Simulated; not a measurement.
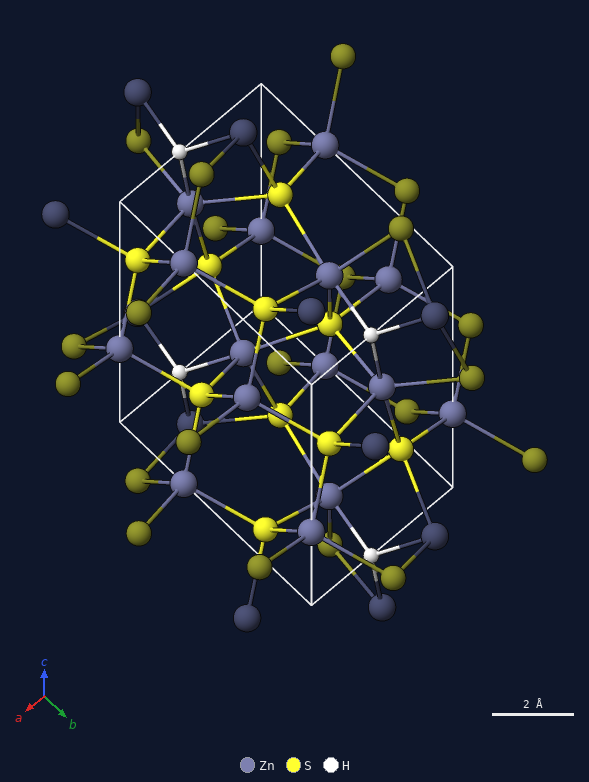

*The structure as given in the input (ball-and-stick view of the cell of the calculation, seen at an oblique angle; neighbours outside the cell are drawn fainter). An atom can appear more than once, as a periodic image.*

## Run report: Zn6HS6 (charge −1), nudged elastic band (part 1 of 2)

Zn6HS6 (defect cell, 13 atoms in the cell, total charge −1), computed with DFT PBE, scalar-relativistic, plane waves, PAW, no spin polarisation.

The structure derives from a Materials Project entry. It belongs to a series of runs on one base structure; here: climbing-image band for the jump of H by 3.15 A.

Log:
```
Warning: neb: disabling space-group detection — the band's intermediate images generally break the endpoint symmetry, so no spatial operation reduces the k-mesh or symmetrises the density, except that a semilocal band can use its path's symmetry ahead of convergence; time reversal is kept, so that k and −k are solved as one point where they differ and the mesh holds both, and exact exchange and, on two spinor components, a DFT+U term hold to it where the run has them: on two components no moment then forms, and a state that bears one, which a typed moment (crystal.atoms[].spin; refused beside efield: under a hybrid functional) reaches, can lie lower, under hf by electronvolts; crystal.symmetry.detect: false (a key that needs symmetry detection or time reversal refuses this as the deck is read) with time_reversal: false beside it drops time reversal too
Engine: dft, aarch64-unknown-linux-gnu
Pseudopotentials: kind: paw
Pseudopotential: Zn, paw, valence charge 12, recommended cutoff 420 eV (normal), Zn.paw
Pseudopotential: S, paw, valence charge 6, recommended cutoff 420 eV (normal), S.paw
Pseudopotential: H, paw, valence charge 1, recommended cutoff 420 eV (normal), H.paw
Functional definition: PBE
  parameter kappa = 0.804
  parameter beta = 0.06672455060314922
  exchange = pbe_x(kappa = kappa, mu = beta*pi^2/3)
  correlation = pbe_c(beta = beta)
parallel-image band execution: 4 concurrent image workers
NEB image 0
Crystal: 13 atoms, lattice volume = 242.044 Å³
Basis set: ecut = 420 eV, 4737 PW (Γ), exchange–correlation on 90×90×90 points (8 copies of the dense FFT grid, shifted against one another)
Bands: 68, of which v1, the nominal top of the filled ones, is band 55 counted from 1 (54 counted from 0)
Symmetry: 1 space group operations
k-points: 8
Non-local potential: Zn, projectors of the file, l = 0: 2, l = 1: 2, l = 2: 3, l = 3: 1
Non-local potential: S, projectors of the file, l = 0: 2, l = 1: 2, l = 2: 2
Non-local potential: H, projectors of the file, l = 0: 2, l = 1: 1
PAW form: soft (Blöchl's): semilocal exchange-correlation on the pseudo side does not see the compensation charge
PAW one-centre angular grid: Zn, 590 points (default); XC on 64 Gauss nodes
PAW one-centre angular grid: S, 110 points (default); XC on 64 Gauss nodes
PAW one-centre angular grid: H, 110 points (default); XC on 64 Gauss nodes
Initial density: superposition of atomic densities (neutral atoms scaled as one to the charged cell's electrons: chi_scale 0, normalization atom), corrected by the library's trained network
Initial wavefunctions: pseudopotential atomic-orbital guess
Functional: x = pbe(κ = 0.804, μ = 0.2195149727645171), c = pbe(β = 0.06672455060314922)
SCF iter   1: F=—  HF=-25344.611881 eV  |F-HF|=—  |Δ(HF+E_count)|=         —  Δρ=4.21e-2  dr2=2.97e0  ethr=1.77e-3  ⟨swp⟩=8.0  Hψ=2493  notcnv=0  defer=7
preconditioner: auto → Resta (q_TF=auto, 2.392 Å⁻¹)  ε∞=7.4  [insulator: Δε(μ)=1.534 eV  Ē_g=9.928 eV  σ=0.020 eV  W_gap=1.00  n_scr=58 (ndim 8)  ℏωp=25.0 eV  f_vac=0.039  D(μ)=0.00/eV (n_scr^D=0)  ε∞_Penn≈7.4]
SCF iter   2: F=—  HF=-25343.786931 eV  |F-HF|=—  |Δ(HF+E_count)|=   8.25e-1  Δρ=6.22e-3  dr2=9.52e-2  ethr=1.77e-3  ⟨swp⟩=2.0  Hψ=1083  notcnv=0  defer=45
SCF iter   3: F=—  HF=-25343.618307 eV  |F-HF|=—  |Δ(HF+E_count)|=   1.69e-1  Δρ=5.91e-3  dr2=1.16e-1  ethr=8.66e-5  ⟨swp⟩=2.0  Hψ=1083  notcnv=0  defer=45
SCF iter   4: F=—  HF=-25343.590059 eV  |F-HF|=—  |Δ(HF+E_count)|=   2.82e-2  Δρ=1.55e-3  dr2=1.36e-2  ethr=8.66e-5  ⟨swp⟩=2.0  Hψ=950  notcnv=0  defer=45
SCF iter   5: F=—  HF=-25343.595925 eV  |F-HF|=—  |Δ(HF+E_count)|=   5.87e-3  Δρ=1.09e-3  dr2=2.75e-3  ethr=1.24e-5  ⟨swp⟩=2.0  Hψ=1083  notcnv=0  defer=45
SCF iter   6: F=—  HF=-25343.594991 eV  |F-HF|=—  |Δ(HF+E_count)|=   9.34e-4  Δρ=3.21e-4  dr2=3.67e-4  ethr=2.50e-6  ⟨swp⟩=2.0  Hψ=948  notcnv=0  defer=45
SCF iter   7: F=—  HF=-25343.595051 eV  |F-HF|=—  |Δ(HF+E_count)|=   6.02e-5  Δρ=1.37e-4  dr2=8.70e-5  ethr=3.33e-7  ⟨swp⟩=2.0  Hψ=891  notcnv=0  defer=45
SCF iter   8: F=—  HF=-25343.594828 eV  |F-HF|=—  |Δ(HF+E_count)|=   2.23e-4  Δρ=3.91e-5  dr2=4.72e-6  ethr=7.91e-8  ⟨swp⟩=2.0  Hψ=929  notcnv=0  defer=45
SCF iter   9: F=—  HF=-25343.594832 eV  |F-HF|=—  |Δ(HF+E_count)|=   3.82e-6  Δρ=1.10e-5  dr2=3.03e-7  ethr=4.30e-9  ⟨swp⟩=2.0  Hψ=939  notcnv=0  defer=45
SCF iter  10: F=—  HF=-25343.594832 eV  |F-HF|=—  |Δ(HF+E_count)|=   3.84e-7  Δρ=9.74e-6  dr2=1.35e-7  ethr=9.09e-11  ⟨swp⟩=4.0  Hψ=1895  notcnv=0
SCF iter  11: F=-25343.594832 eV  HF=-25343.594832 eV  |F-HF|=8.25e-9  |Δ(HF+E_count)|=   7.62e-8  Δρ=3.29e-6  dr2=1.94e-8  ethr=9.09e-11  ⟨swp⟩=4.0  Hψ=1848  notcnv=0
SCF 1 converged in 11 iterations: F = -25343.594832 eV  dr2 = 1.94e-8
  greatest PAW one-centre occupation: 0.987 electrons in one spin orbital (limit 2), on the Zn atom at site 4 (counted from 0), in its partial waves of l = 2
NSCF: frozen V_eff on 8 k-points
NEB image 6
SCF iter   1: F=—  HF=-25344.611304 eV  |F-HF|=—  |Δ(HF+E_count)|=         —  Δρ=4.21e-2  dr2=2.97e0  ethr=1.77e-3  ⟨swp⟩=8.4  Hψ=2546  notcnv=0  defer=4
preconditioner: auto → Resta (q_TF=auto, 2.392 Å⁻¹)  ε∞=7.4  [insulator: Δε(μ)=1.533 eV  Ē_g=9.927 eV  σ=0.020 eV  W_gap=1.00  n_scr=58 (ndim 8)  ℏωp=25.0 eV  f_vac=0.039  D(μ)=0.00/eV (n_scr^D=0)  ε∞_Penn≈7.4]
SCF iter   2: F=—  HF=-25343.786474 eV  |F-HF|=—  |Δ(HF+E_count)|=   8.25e-1  Δρ=6.22e-3  dr2=9.52e-2  ethr=1.77e-3  ⟨swp⟩=2.0  Hψ=1083  notcnv=0  defer=45
SCF iter   3: F=—  HF=-25343.617943 eV  |F-HF|=—  |Δ(HF+E_count)|=   1.69e-1  Δρ=5.92e-3  dr2=1.16e-1  ethr=8.65e-5  ⟨swp⟩=2.0  Hψ=1083  notcnv=0  defer=45
SCF iter   4: F=—  HF=-25343.589711 eV  |F-HF|=—  |Δ(HF+E_count)|=   2.82e-2  Δρ=1.55e-3  dr2=1.36e-2  ethr=8.65e-5  ⟨swp⟩=2.0  Hψ=950  notcnv=0  defer=45
SCF iter   5: F=—  HF=-25343.595586 eV  |F-HF|=—  |Δ(HF+E_count)|=   5.88e-3  Δρ=1.11e-3  dr2=2.80e-3  ethr=1.24e-5  ⟨swp⟩=2.0  Hψ=1083  notcnv=0  defer=45
SCF iter   6: F=—  HF=-25343.594624 eV  |F-HF|=—  |Δ(HF+E_count)|=   9.62e-4  Δρ=3.21e-4  dr2=3.68e-4  ethr=2.54e-6  ⟨swp⟩=2.0  Hψ=948  notcnv=0  defer=45
SCF iter   7: F=—  HF=-25343.594685 eV  |F-HF|=—  |Δ(HF+E_count)|=   6.04e-5  Δρ=1.36e-4  dr2=8.80e-5  ethr=3.34e-7  ⟨swp⟩=2.0  Hψ=891  notcnv=0  defer=45
SCF iter   8: F=—  HF=-25343.594828 eV  |F-HF|=—  |Δ(HF+E_count)|=   1.43e-4  Δρ=3.91e-5  dr2=4.81e-6  ethr=8.00e-8  ⟨swp⟩=2.0  Hψ=929  notcnv=0  defer=45
SCF iter   9: F=—  HF=-25343.594832 eV  |F-HF|=—  |Δ(HF+E_count)|=   3.86e-6  Δρ=1.04e-5  dr2=2.87e-7  ethr=4.37e-9  ⟨swp⟩=2.0  Hψ=939  notcnv=0  defer=45
SCF iter  10: F=-25343.594832 eV  HF=-25343.594832 eV  |F-HF|=5.17e-8  |Δ(HF+E_count)|=   3.42e-7  Δρ=4.89e-6  dr2=3.94e-8  ethr=9.09e-11  ⟨swp⟩=4.0  Hψ=1887  notcnv=0
SCF 2 converged in 10 iterations: F = -25343.594832 eV  dr2 = 3.94e-8
[... from here on the iterations of each SCF are left out, up to the last one ...]
NSCF: frozen V_eff on 8 k-points
NEB end point (image 0): max|allowed force component| = 2.527e-3 eV/Å (the criterion of neb.relax_end_points is 1.000e-2)
NEB end point (image 6): max|allowed force component| = 2.529e-3 eV/Å (the criterion of neb.relax_end_points is 1.000e-2)
NEB image 1
preconditioner: auto → Resta (q_TF=auto, 2.392 Å⁻¹)  ε∞=7.4  [insulator: Δε(μ)=1.313 eV  Ē_g=9.917 eV  σ=0.020 eV  W_gap=1.00  n_scr=58 (ndim 8)  ℏωp=25.0 eV  f_vac=0.037  D(μ)=0.00/eV (n_scr^D=0)  ε∞_Penn≈7.4]
SCF 3 converged in 11 iterations: F = -25343.279582 eV  dr2 = 3.61e-8
NEB image 2
preconditioner: auto → Resta (q_TF=auto, 2.392 Å⁻¹)  ε∞=7.4  [insulator: Δε(μ)=1.104 eV  Ē_g=9.862 eV  σ=0.020 eV  W_gap=1.00  n_scr=58 (ndim 8)  ℏωp=25.0 eV  f_vac=0.033  D(μ)=0.00/eV (n_scr^D=0)  ε∞_Penn≈7.4]
SCF 4 converged in 10 iterations: F = -25342.559376 eV  dr2 = 4.32e-8
NEB image 3
preconditioner: auto → Resta (q_TF=auto, 2.392 Å⁻¹)  ε∞=7.5  [insulator: Δε(μ)=1.036 eV  Ē_g=9.822 eV  σ=0.020 eV  W_gap=1.00  n_scr=58 (ndim 8)  ℏωp=25.0 eV  f_vac=0.033  D(μ)=0.00/eV (n_scr^D=0)  ε∞_Penn≈7.5]
SCF 5 converged in 10 iterations: F = -25342.126930 eV  dr2 = 4.28e-8
NEB image 4
preconditioner: auto → Resta (q_TF=auto, 2.392 Å⁻¹)  ε∞=7.5  [insulator: Δε(μ)=1.146 eV  Ē_g=9.844 eV  σ=0.020 eV  W_gap=1.00  n_scr=58 (ndim 8)  ℏωp=25.0 eV  f_vac=0.035  D(μ)=0.00/eV (n_scr^D=0)  ε∞_Penn≈7.5]
SCF 6 converged in 10 iterations: F = -25342.538946 eV  dr2 = 1.92e-8
NEB image 5
preconditioner: auto → Resta (q_TF=auto, 2.392 Å⁻¹)  ε∞=7.4  [insulator: Δε(μ)=1.419 eV  Ē_g=9.891 eV  σ=0.020 eV  W_gap=1.00  n_scr=58 (ndim 8)  ℏωp=25.0 eV  f_vac=0.038  D(μ)=0.00/eV (n_scr^D=0)  ε∞_Penn≈7.4]
SCF 7 converged in 10 iterations: F = -25343.263824 eV  dr2 = 5.42e-8
NEB iter   1: max|band force component| = 1.118e0 eV/Å  barrier→ = 1.4679 eV  barrier← = 1.4679 eV  Δτ_max = 0.1356 Å  (72 SCF iters)
NEB image 1
Initial density: handed on by an earlier stage of this run
Initial wavefunctions: those handed on with the density
preconditioner: auto → Resta (q_TF=auto, 2.392 Å⁻¹)  ε∞=6.6  [insulator: Δε(μ)=1.143 eV  Ē_g=10.602 eV  σ=0.020 eV  W_gap=1.00  n_scr=58 (ndim 8)  ℏωp=25.0 eV  f_vac=0.032  D(μ)=0.00/eV (n_scr^D=0)  ε∞_Penn≈6.6]
SCF 8 converged in 8 iterations: F = -25343.415639 eV  dr2 = 4.78e-8
NEB image 2
preconditioner: auto → Resta (q_TF=auto, 2.392 Å⁻¹)  ε∞=6.6  [insulator: Δε(μ)=1.001 eV  Ē_g=10.553 eV  σ=0.020 eV  W_gap=1.00  n_scr=58 (ndim 8)  ℏωp=25.0 eV  f_vac=0.027  D(μ)=0.00/eV (n_scr^D=0)  ε∞_Penn≈6.6]
SCF 9 converged in 9 iterations: F = -25343.037965 eV  dr2 = 1.81e-8
NEB image 3
preconditioner: auto → Resta (q_TF=auto, 2.392 Å⁻¹)  ε∞=6.6  [insulator: Δε(μ)=0.891 eV  Ē_g=10.547 eV  σ=0.020 eV  W_gap=1.00  n_scr=58 (ndim 8)  ℏωp=25.0 eV  f_vac=0.026  D(μ)=0.00/eV (n_scr^D=0)  ε∞_Penn≈6.6]
SCF 10 converged in 9 iterations: F = -25342.631390 eV  dr2 = 1.39e-8
NEB image 4
preconditioner: auto → Resta (q_TF=auto, 2.392 Å⁻¹)  ε∞=6.6  [insulator: Δε(μ)=0.936 eV  Ē_g=10.586 eV  σ=0.020 eV  W_gap=1.00  n_scr=58 (ndim 8)  ℏωp=25.0 eV  f_vac=0.029  D(μ)=0.00/eV (n_scr^D=0)  ε∞_Penn≈6.6]
SCF 11 converged in 8 iterations: F = -25342.758748 eV  dr2 = 5.59e-8
NEB image 5
preconditioner: auto → Resta (q_TF=auto, 2.392 Å⁻¹)  ε∞=6.6  [insulator: Δε(μ)=1.162 eV  Ē_g=10.618 eV  σ=0.020 eV  W_gap=1.00  n_scr=58 (ndim 8)  ℏωp=25.0 eV  f_vac=0.031  D(μ)=0.00/eV (n_scr^D=0)  ε∞_Penn≈6.6]
SCF 12 converged in 9 iterations: F = -25343.311343 eV  dr2 = 1.33e-8
NEB iter   2: max|band force component| = 4.448e-1 eV/Å  barrier→ = 0.9634 eV  barrier← = 0.9634 eV  CI = image 3  Δτ_max = 0.1798 Å  (43 SCF iters)
[... from here on the SCF iterations and repeated set-up lines of each step are left out, up to the last step ...]
NEB image 1
SCF 13 converged in 7 iterations: F = -25343.403950 eV  dr2 = 7.27e-8
NEB image 2
SCF 14 converged in 9 iterations: F = -25342.994840 eV  dr2 = 2.44e-8
NEB image 3
SCF 15 converged in 9 iterations: F = -25342.640153 eV  dr2 = 4.55e-8
NEB image 4
SCF 16 converged in 8 iterations: F = -25342.869500 eV  dr2 = 6.79e-8
NEB image 5
SCF 17 converged in 7 iterations: F = -25343.370061 eV  dr2 = 3.74e-8
NEB iter   3: max|band force component| = 1.442e-1 eV/Å  barrier→ = 0.9547 eV  barrier← = 0.9547 eV  CI = image 3  Δτ_max = 0.0369 Å  (40 SCF iters)
NEB image 1
SCF 18 converged in 6 iterations: F = -25343.403031 eV  dr2 = 1.21e-8
NEB image 2
SCF 19 converged in 6 iterations: F = -25342.987144 eV  dr2 = 6.72e-8
NEB image 3
SCF 20 converged in 7 iterations: F = -25342.643102 eV  dr2 = 2.21e-8
NEB image 4
SCF 21 converged in 8 iterations: F = -25342.893278 eV  dr2 = 1.18e-8
NEB image 5
SCF 22 converged in 7 iterations: F = -25343.393156 eV  dr2 = 3.10e-8
NEB iter   4: max|band force component| = 9.347e-2 eV/Å  barrier→ = 0.9517 eV  barrier← = 0.9517 eV  CI = image 3  Δτ_max = 0.0150 Å  (34 SCF iters)
NEB image 1
SCF 23 converged in 6 iterations: F = -25343.404798 eV  dr2 = 2.14e-8
NEB image 2
SCF 24 converged in 6 iterations: F = -25342.985684 eV  dr2 = 6.07e-8
NEB image 3
SCF 25 converged in 6 iterations: F = -25342.644559 eV  dr2 = 3.95e-8
NEB image 4
SCF 26 converged in 6 iterations: F = -25342.900260 eV  dr2 = 9.41e-8
NEB image 5
SCF 27 converged in 5 iterations: F = -25343.398828 eV  dr2 = 8.17e-8
NEB iter   5: max|band force component| = 5.089e-2 eV/Å  barrier→ = 0.9503 eV  barrier← = 0.9503 eV  CI = image 3  Δτ_max = 0.0119 Å  (29 SCF iters)
NEB image 1
preconditioner: auto → Resta (q_TF=auto, 2.392 Å⁻¹)  ε∞=6.6  [insulator: Δε(μ)=1.329 eV  Ē_g=10.593 eV  σ=0.020 eV  W_gap=1.00  n_scr=58 (ndim 8)  ℏωp=25.0 eV  f_vac=0.030  D(μ)=0.00/eV (n_scr^D=0)  ε∞_Penn≈6.6]
SCF 28 converged in 5 iterations: F = -25343.404784 eV  dr2 = 1.38e-8
NEB image 2
preconditioner: auto → Resta (q_TF=auto, 2.392 Å⁻¹)  ε∞=6.6  [insulator: Δε(μ)=1.321 eV  Ē_g=10.540 eV  σ=0.020 eV  W_gap=1.00  n_scr=58 (ndim 8)  ℏωp=25.0 eV  f_vac=0.026  D(μ)=0.00/eV (n_scr^D=0)  ε∞_Penn≈6.6]
SCF 29 converged in 6 iterations: F = -25342.983605 eV  dr2 = 9.39e-9
NEB image 3
preconditioner: auto → Resta (q_TF=auto, 2.392 Å⁻¹)  ε∞=6.6  [insulator: Δε(μ)=1.163 eV  Ē_g=10.555 eV  σ=0.020 eV  W_gap=1.00  n_scr=58 (ndim 8)  ℏωp=25.0 eV  f_vac=0.027  D(μ)=0.00/eV (n_scr^D=0)  ε∞_Penn≈6.6]
SCF 30 converged in 6 iterations: F = -25342.645235 eV  dr2 = 1.67e-8
NEB image 4
preconditioner: auto → Resta (q_TF=auto, 2.392 Å⁻¹)  ε∞=6.6  [insulator: Δε(μ)=1.080 eV  Ē_g=10.601 eV  σ=0.020 eV  W_gap=1.00  n_scr=58 (ndim 8)  ℏωp=25.0 eV  f_vac=0.030  D(μ)=0.00/eV (n_scr^D=0)  ε∞_Penn≈6.6]
SCF 31 converged in 5 iterations: F = -25342.905198 eV  dr2 = 7.64e-8
NEB image 5
iter 1 solved again at ethr=2.79e-7 eV; its pass at ethr=3.10e-3 eV (dr2=3.07e-4 eV) is discarded
SCF iter   1: F=—  HF=-25343.405202 eV  |F-HF|=—  |Δ(HF+E_count)|=         —  Δρ=4.71e-4  dr2=3.06e-4  ethr=2.79e-7  ⟨swp⟩=2.5  Hψ=2300  notcnv=0
preconditioner: auto → Resta (q_TF=auto, 2.392 Å⁻¹)  ε∞=6.5  [insulator: Δε(μ)=1.235 eV  Ē_g=10.634 eV  σ=0.020 eV  W_gap=1.00  n_scr=58 (ndim 8)  ℏωp=25.0 eV  f_vac=0.033  D(μ)=0.00/eV (n_scr^D=0)  ε∞_Penn≈6.5]
SCF iter   2: F=—  HF=-25343.405186 eV  |F-HF|=—  |Δ(HF+E_count)|=   1.63e-5  Δρ=2.57e-4  dr2=1.01e-4  ethr=2.78e-7  ⟨swp⟩=2.0  Hψ=552  notcnv=0
SCF iter   3: F=—  HF=-25343.405178 eV  |F-HF|=—  |Δ(HF+E_count)|=   7.80e-6  Δρ=4.87e-5  dr2=8.03e-6  ethr=9.15e-8  ⟨swp⟩=3.0  Hψ=981  notcnv=0
SCF iter   4: F=—  HF=-25343.405359 eV  |F-HF|=—  |Δ(HF+E_count)|=   1.81e-4  Δρ=4.81e-5  dr2=3.64e-6  ethr=7.30e-9  ⟨swp⟩=2.0  Hψ=936  notcnv=0
SCF iter   5: F=—  HF=-25343.405357 eV  |F-HF|=—  |Δ(HF+E_count)|=   1.81e-6  Δρ=1.22e-5  dr2=3.04e-7  ethr=3.31e-9  ⟨swp⟩=2.0  Hψ=936  notcnv=0
SCF iter   6: F=-25343.405358 eV  HF=-25343.405358 eV  |F-HF|=1.77e-8  |Δ(HF+E_count)|=   1.88e-7  Δρ=2.82e-6  dr2=3.03e-8  ethr=9.09e-11  ⟨swp⟩=4.0  Hψ=1896  notcnv=0
SCF 32 converged in 6 iterations: F = -25343.405358 eV  dr2 = 3.03e-8
NEB image 1
NSCF: frozen V_eff on 8 k-points
NEB image 2
NSCF: frozen V_eff on 8 k-points
NEB image 4
NSCF: frozen V_eff on 8 k-points
NEB image 5
NSCF: frozen V_eff on 8 k-points
NEB image 3
NSCF: frozen V_eff on 8 k-points
the band table was solved once a step of the walk had ended and its energy, with any forces and stress, was formed, with the checks that follow a solve (2014 applications of the Hamiltonian). They found nothing against the state; the energy, forces and stress were not computed again (output.eigenvalues in the input reference)
NEB iter   6: max|band force component| = 2.079e-2 eV/Å  barrier→ = 0.9496 eV  barrier← = 0.9496 eV  CI = image 3  Δτ_max = 0.0000 Å  (28 SCF iters)
```

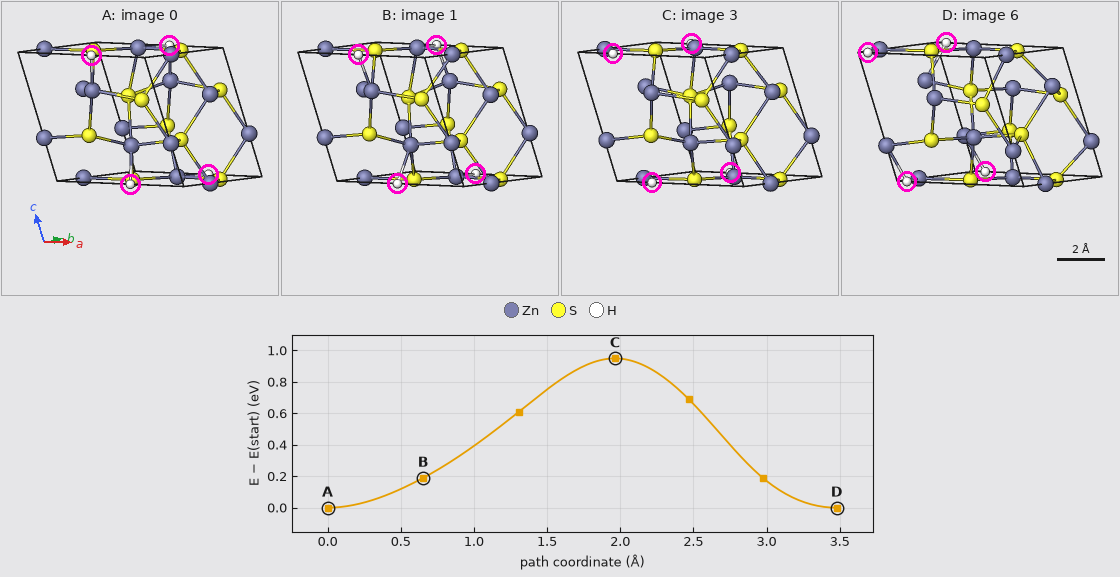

*Images of the last band (counted from 0; ball-and-stick, simulation cell, seen at an oblique angle), with the moving atom and its periodic copies ringed, above the energy along the path; the line is a cubic interpolation that uses the forces.*

The highest image is number 3, 0.950 eV above the start and 0.950 eV above the end (the climbing image); start and end have the same energy. The path is 3.48 Å long, and H13 moves most (3.15 Å). The band converged in 6 iterations.

```
SCF converged after 6 iterations
Free energy (F): -25342.645235 eV
Harris-Foulkes:  -25342.645235 eV  (|F-HF|=4.67e-9)
Internal energy: -25342.645235 eV  (E = F + TS)
E sigma→0 (E₀):  -25342.645235 eV
Fermi energy:    7.403435 eV
--- Per-component energies (eV) ---
  E_band       = 24.180346
  E_kinetic    = 1452.018153
  E_local      = -12337.140034  (includes V_loc(G=0)·N_el)
  E_nonlocal   = 3864.193454
  E_hartree    = 5161.885643
  E_xc         = -1422.413799
  E_vxc        = -858.039655  (∫ρ·V_xc dr)
  E_paw        = -14575.327140  (= ΣΔE_a)
  E_vpaw       = -2420.627255  (= ΣTr[D̂ρ^β])
  E_aug_tail   = -0.003281  (compensation charges beyond the density's cutoff)
  E_ewald      = -7485.858230
  E_smearing   = -0.000000  (= −TS)
  E_closure    = 0.000000  (closes the sum)
  E_deformation_potential = -11.706481  (in the stress; not in F)
  Σ components = -25342.645235   (vs F -25342.645235, Δ=0.00e0)
--- Forces (eV/Å), atoms counted from 1 ---
  atom   1  Zn    -0.00455733    -0.00264298    -0.01660743
  atom   2  Zn     0.00458080    -0.00264704    -0.01662170
  atom   3  Zn     0.00000745     0.00525549    -0.01659741
  atom   4  Zn     0.00000073     0.00875250    -0.00096761
  atom   5  Zn     0.00756196    -0.00436806    -0.00096346
  atom   6  Zn    -0.00756953    -0.00436810    -0.00097741
  atom   7  S      0.00758693     0.00438184     0.01524644
  atom   8  S     -0.00759367     0.00438349     0.01525139
  atom   9  S      0.00000133    -0.00876623     0.01524281
  atom  10  S     -0.00000601     0.00088166     0.00327166
  atom  11  S      0.00074927    -0.00043029     0.00326658
  atom  12  S     -0.00076152    -0.00043219     0.00327638
  atom  13  H     -0.00000050    -0.00000006    -0.00281525
  max |Σ_I F_I| component: 4.98e-6 eV/Å
--- Band table (eV; the first three rows and the last of 8) ---
```

Time and hardware: a run of the PBE path search behind this (13 atoms in its input) took 1.7 min (wall time) on 4 threads of Arm Neoverse V1, with a peak memory of 1.3 GiB. The command was `dft run input.yaml --threads 4 --pin off --max-ram 10240MiB --backend cpu --events-out ev --progress --plain --runs-dir out`. The host was shared, and the program was a development build.
